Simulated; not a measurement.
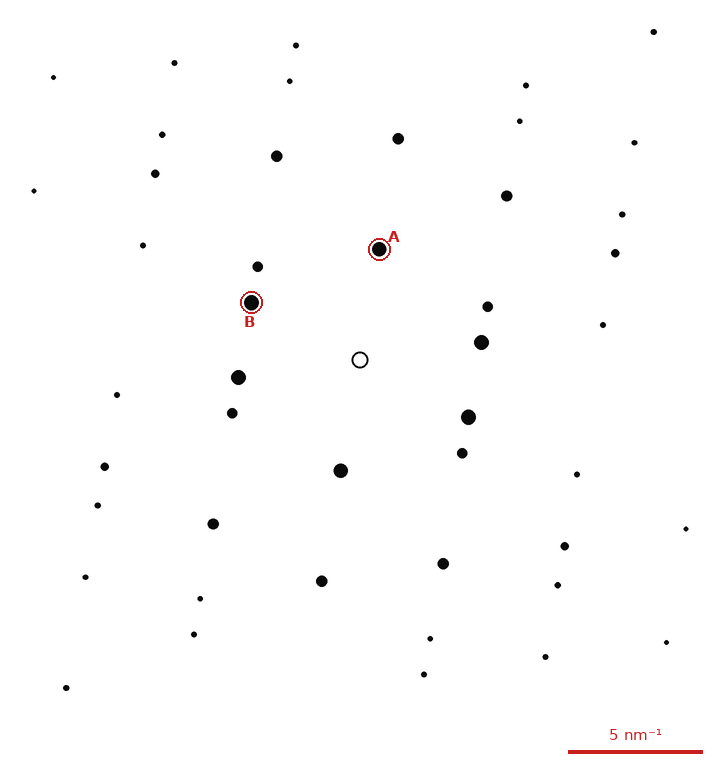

Kinematic zone-axis pattern, calculated for 100 keV electrons with B = 1 Å². Two individuals of a reflection twin are superposed (a geometric construction: whether this twin forms is not tested). Crystal: Al, space group P6_3/mmc (No. 194), a = 2.84 Å, c = 9.32 Å (hexagonal axes), zone axis [311]. Structure: the geometry relaxed with DFT PBEsol, scalar-relativistic, plane waves, PAW.

```csv
atom,site,symmetry,x,y,z
Al,2a,-3m.,0.0000,0.0000,0.0000
Al,2c,-6m2,0.3333,0.6667,0.2500
```

In the first individual spot A is 0 -1 1 and spot B is 1 -1 -2.

**Find the twin plane.**

(01-1). The spot positions of the combined pattern are mirror-symmetric about the row through 0 1 -1 (d = 2.375 Å), which both individuals share, while a single individual has only symmetry 2 without that mirror line. Friedel's law adds a mirror line at right angles, along which no low-index reflection lies.

**Which other reflections coincide?**

Within the frame only the reflections of the common row coincide.

The PBEsol cell relaxation behind this (4 atoms in its input) took 37 s on one thread (processor not recorded). The program was a development build.
